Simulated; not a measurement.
## A series of single points on SnO$_{2}$

System: SnO$_{2}$ (I4₁/amd, 6 atoms in the cell).
Method: DFT r2SCAN, scalar-relativistic, plane waves, PAW, no spin polarisation.

The 9 runs differ only in the geometry, by a strain of the cell at fixed fractional positions. Against run 5, the strain is εzz = η. The structure derives from a Materials Project entry.

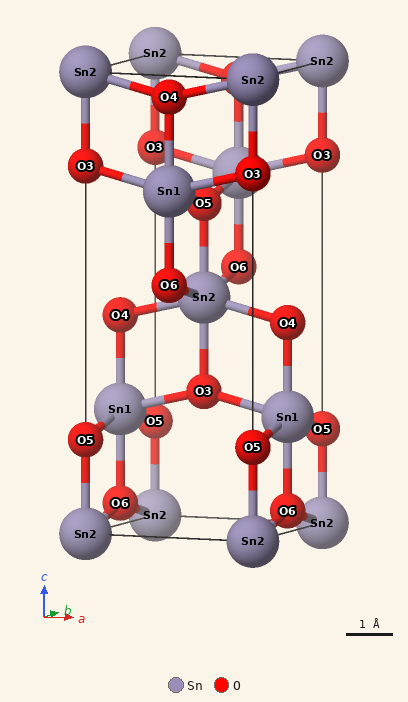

Figure 1. The structure of run 5 (ball-and-stick view of the cell 2 times as large as that of the calculation, set on its symmetry axes, seen slightly off an axis; atoms are numbered from 1 in the order of the input). An atom can appear more than once, as a periodic image.

### Input of run 5
```yaml
crystal:
  lattice:
    - [-1.9995434671, 1.9995434671, 5.1275955802]
    - [1.9995434671, -1.9995434671, 5.1275955802]
    - [1.9995434671, 1.9995434671, -5.1275955802]
  atoms:
    - { symbol: Sn, position: [0.75, 0.25, 0.5] }
    - { symbol: Sn, position: [0.0, 0.0, 0.0] }
    - { symbol: O, position: [0.796366328, 0.796366328, 0.0] }
    - { symbol: O, position: [0.953633672, 0.453633672, 0.5] }
    - { symbol: O, position: [0.203633672, 0.203633672, 0.0] }
    - { symbol: O, position: [0.546366328, 0.046366328, 0.5] }
basis:
  ecutwfc: 500
kpoints:
  mp_grid: { grid: [10, 10, 10] }
hamiltonian:
  xc: r2scan
scf:
  occupations: { method: gaussian, width: 0.05 }
output:
  forces: true
  stress: true
  eigenvalues: true
```

Command:
```bash
dft run input.yaml --threads 1 --pin off --max-ram 2560MiB --backend cpu --events-out ev --progress --plain --runs-dir out
```

Lattice vectors (Å) and fractional positions of run 5:
```
  -1.999543    1.999543    5.127596
   1.999543   -1.999543    5.127596
   1.999543    1.999543   -5.127596
Sn  0.750000  0.250000  0.500000
Sn  0.000000  0.000000  0.000000
O   0.796366  0.796366  0.000000
O   0.953634  0.453634  0.500000
O   0.203634  0.203634  0.000000
O   0.546366  0.046366  0.500000
```

Run 6 differs from it as follows:
```diff
-    - [-1.9995434671, 1.9995434671, 5.1275955802]
-    - [1.9995434671, -1.9995434671, 5.1275955802]
-    - [1.9995434671, 1.9995434671, -5.1275955802]
+    - [-1.9995434671, 1.9995434671, 5.1531060059]
+    - [1.9995434671, -1.9995434671, 5.1531060059]
+    - [1.9995434671, 1.9995434671, -5.1531060059]
```

### Results, with one run withheld

```csv
run,strain parameter η (%),"free energy per atom, from the lowest run given (meV)",pressure (GPa),gap on the mesh (eV)
1,−2.4876,6.62,4.65,2.63
2,−1.9900,3.48,3.41,2.55
3,−1.4925,1.30,2.23,2.48
4,−0.9950,0.02,1.09,2.41
5,0.0000,0.00,−1.03,2.26
6,0.4975,?,?,?
7,0.9950,3.04,−2.97,2.12
8,1.2438,4.23,−3.43,2.09
9,1.4925,5.59,−3.88,2.05
```

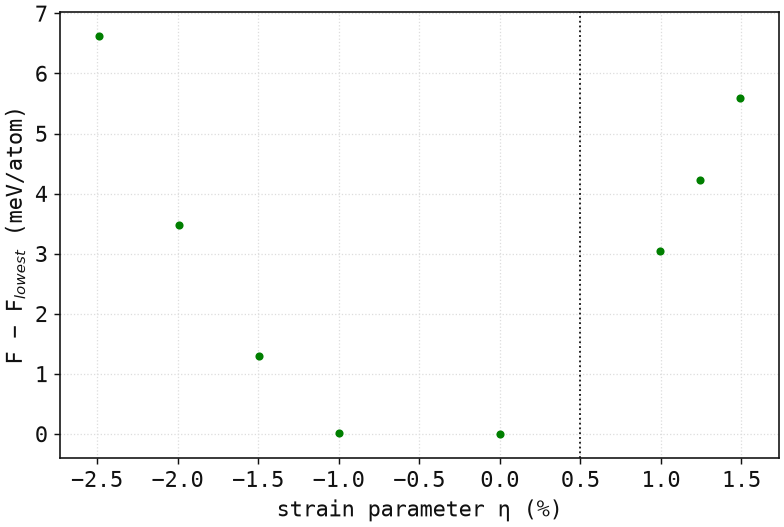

Figure 2. Free energy per atom of the runs given; the dotted line marks run 6.

Fit the runs given and predict run 6.

A cubic polynomial in the coordinate, fitted to the 8 runs given, misses them by under 0.01 meV per atom. With x = η + 0.4042, it reads F = −0.3822 + 0.2984 x + 1.6234 x² − 0.063806 x³ (meV per atom). At run 6 it gives 1.16 meV per atom, and the run itself gives 1.16. The fit has its minimum at η = −0.4956 %. The gap on the mesh goes, without turning, from 2.63 eV in run 1 to 2.05 eV in run 9; run 6 has 2.19 eV. These are gaps of this functional on this mesh, which can miss the band edges; they aren't the measured gap.

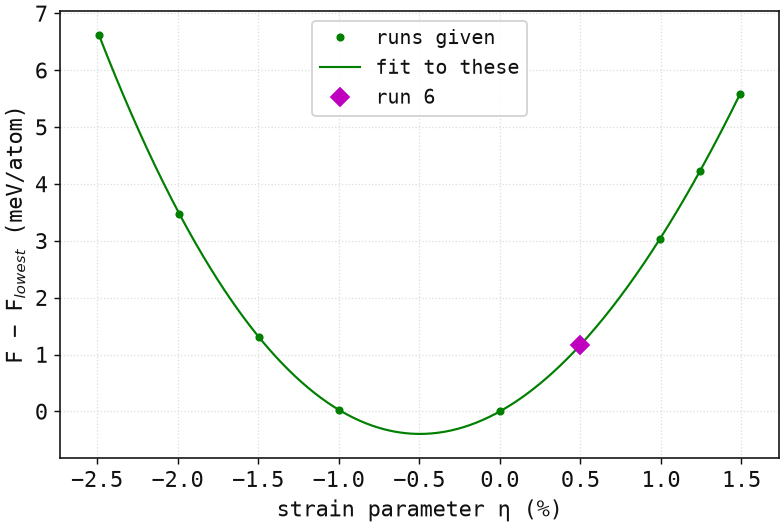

Figure 3. The fit and the withheld run.

### Output, shortened to warnings, some set-up lines, iterations and results (run 6)
```
Basis set: ecut = 500 eV, 2107 PW (Γ), FFT grids on a1+a3, a2+a3, a3, exchange–correlation on 120×120×180 points (64 copies of the dense FFT grid, shifted against one another)
Symmetry: 16 space group operations
k-points: 102 of 1000
Initial density: superposition of atomic densities (neutral atoms: chi_scale 0, normalization atom), corrected by the library's trained network
[...]
SCF iter   1: F=—  HF=-14351.799977 eV  |F-HF|=—  |Δ(HF+E_count)|=         —  Δρ=1.10e-2  dr2=7.53e-2  dr2_τ=2.68e-1  ethr=1.77e-3  ⟨swp⟩=6.1  Hψ=14409  notcnv=0  defer=12
SCF iter   2: F=—  HF=-14351.904437 eV  |F-HF|=—  |Δ(HF+E_count)|=   1.04e-1  Δρ=6.23e-3  dr2=1.64e-2  dr2_τ=1.48e-3  ethr=1.45e-4  ⟨swp⟩=2.2  Hψ=6154  notcnv=0  defer=188
SCF iter   3: F=—  HF=-14351.904163 eV  |F-HF|=—  |Δ(HF+E_count)|=   2.73e-4  Δρ=1.35e-3  dr2=1.30e-3  dr2_τ=1.61e-4  ethr=3.16e-5  ⟨swp⟩=1.0  Hψ=3076  notcnv=0  defer=86
SCF iter   4: F=—  HF=-14351.904128 eV  |F-HF|=—  |Δ(HF+E_count)|=   3.49e-5  Δρ=3.07e-4  dr2=6.45e-5  dr2_τ=5.74e-6  ethr=2.50e-6  ⟨swp⟩=2.1  Hψ=4474  notcnv=0  defer=86
SCF iter   5: F=—  HF=-14351.904133 eV  |F-HF|=—  |Δ(HF+E_count)|=   5.00e-6  Δρ=1.03e-4  dr2=1.16e-5  dr2_τ=5.00e-7  ethr=1.24e-7  ⟨swp⟩=2.0  Hψ=4563  notcnv=0  defer=86
SCF iter   6: F=—  HF=-14351.904132 eV  |F-HF|=—  |Δ(HF+E_count)|=   1.69e-6  Δρ=3.67e-5  dr2=1.22e-6  dr2_τ=5.14e-8  ethr=2.22e-8  ⟨swp⟩=2.9  Hψ=5670  notcnv=0  defer=86
SCF iter   7: F=-14351.904132 eV  HF=-14351.904132 eV  |F-HF|=1.37e-8  |Δ(HF+E_count)|=   1.07e-7  Δρ=6.94e-6  dr2=4.23e-8  dr2_τ=2.53e-9  ethr=1.92e-10  ⟨swp⟩=8.3  Hψ=16264  …
SCF 1 converged in 7 iterations: F = -14351.904132 eV  dr2 = 4.23e-8
SCF converged after 7 iterations
Free energy (F): -14351.904132 eV
Harris-Foulkes:  -14351.904132 eV  (|F-HF|=1.37e-8)
Internal energy: -14351.904132 eV  (E = F + TS)
E sigma→0 (E₀):  -14351.904132 eV
Fermi energy:    7.594030 eV
--- Per-component energies (eV) ---
  E_band       = -264.082131
  E_kinetic    = 1083.637172
  E_local      = -3567.881717  (includes V_loc(G=0)·N_el)
  E_nonlocal   = 131.342607
  E_hartree    = 1793.932298
  E_xc         = -1034.899675
  E_vxc        = -621.818824  (∫ρ·V_xc dr)
  E_paw        = -8985.782091  (= ΣΔE_a)
  E_vpaw       = -916.827334  (= ΣTr[D̂ρ^β])
  E_aug_tail   = 0.003913  (compensation charges beyond the density's cutoff)
  E_vtau       = 39.591551  (kinetic-family band-sum trace: ∫τ·v_τ [+ j·A + Jᵃ·Aᵃ] dr)
  E_ewald      = -3773.599515
  E_core_change = 1.342876  (= ΣΔE_core)
  E_smearing   = -0.000000  (= −TS)
  E_closure    = 0.000000  (closes the sum)
  Σ components = -14351.904132   (vs F -14351.904132, Δ=0.00e0)
--- Forces (eV/Å), atoms counted from 1 ---
  atom   1  Sn     0.00000000     0.00000000    -0.00000000
  atom   2  Sn    -0.00000000    -0.00000000     0.00000000
  atom   3  O     -0.00000000     0.00000000     0.17057948
  atom   4  O      0.00000000    -0.00000000    -0.17057948
  atom   5  O     -0.00000000     0.00000000    -0.17057948
  atom   6  O      0.00000000     0.00000000     0.17057948
  max |Σ_I F_I| component: 8.33e-17 eV/Å
--- Stress (GPa, compression-positive) ---
       -1.238567      -0.000000       0.000000
       -0.000000      -1.238567      -0.000000
        0.000000      -0.000000      -3.592136
  P = ⅓ Tr σ = -2.0231 GPa (-20.231 kbar)
```

Timing: 9 timed runs behind this (r2SCAN single point; inputs of 6 atoms) took 24 to 25 s of wall time each (median 25 s), on one thread of Intel Xeon at 2.7 GHz. The hosts were shared, so the times are rough. The program was a development build.
